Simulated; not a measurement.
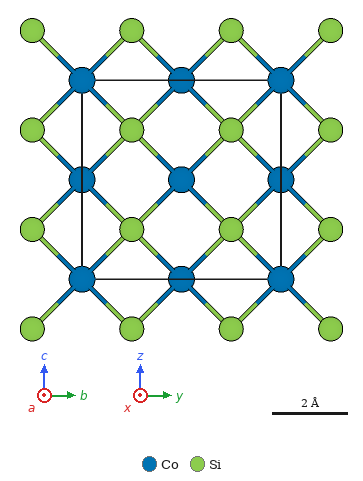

Solid CoSi2 (Fm-3m): the ratio of the cell's length along z to its lengths across, counted as 1 for the reference, is changed at fixed volume (a tetragonal or Bain path), with the atoms kept at their fractional coordinates. x, y and z are the Cartesian axes of the input. The picture shows the reference cell. A ball-and-stick model of the conventional cell (4 times the calculation's cell), seen along the a axis. Lengths and directions refer to the drawn axes.

Theory: DFT PBE, scalar-relativistic, plane waves, PAW. Settings: plane-wave cutoff 420 eV; k-point mesh 18 × 18 × 18; occupations gaussian; smearing width 0.15 eV; no spin polarisation. Energies (free energies at the smearing named) are counted from the relaxed crystal.

Input
```yaml
crystal:
  lattice:
    - [0.0, 2.6799390578, 2.6799390578]
    - [2.6799390578, 0.0, 2.6799390578]
    - [2.6799390578, 2.6799390578, 0.0]
  atoms:
    - { symbol: Co, position: [0.0, 0.0, 0.0] }
    - { symbol: Si, position: [0.25, 0.25, 0.25] }
    - { symbol: Si, position: [0.75, 0.75, 0.75] }
basis:
  ecutwfc: 420
kpoints:
  mp_grid: { grid: [18, 18, 18] }
hamiltonian:
  xc: pbe
scf:
  occupations: { method: gaussian, width: 0.15 }
output:
  forces: true
  stress: true
  eigenvalues: true
```

Run as
```bash
dft run input.yaml --threads 1 --pin off --max-ram 2560MiB --backend cpu --events-out ev --progress --plain --runs-dir out
```

Give the energy at each point (the relative ratio: 0.707, 0.780, 0.850, 0.920, 1.000, 1.200, 1.300, 1.414).

Answer.
```
axial ratio over its reference value  ΔE (meV/atom)
                               0.707            579
                               0.780            245
                               0.850             87
                               0.920             19
                               1.000              0
                               1.200             70
                               1.300            148
                               1.414            280
```

The lowest computed point lies at the relative ratio 1.00 (0 meV/atom). The distortion takes the space group from Fm-3m to I4/mmm. At the relative ratio 1.414 the cell of the drawing goes a 5.360 → 4.775 Å, b 5.360 → 4.775 Å, c 5.360 → 6.752 Å.

The computed profile:

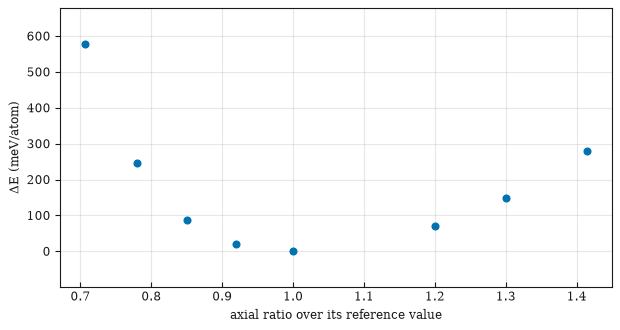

Time and hardware: 8 of the runs behind this (PBE single point; inputs of 3 atoms) needed 5.8 to 14 s of wall time each (median 14 s), on one thread of AMD EPYC 7R43 (Zen 3). The hosts were shared, and the program was a development build.
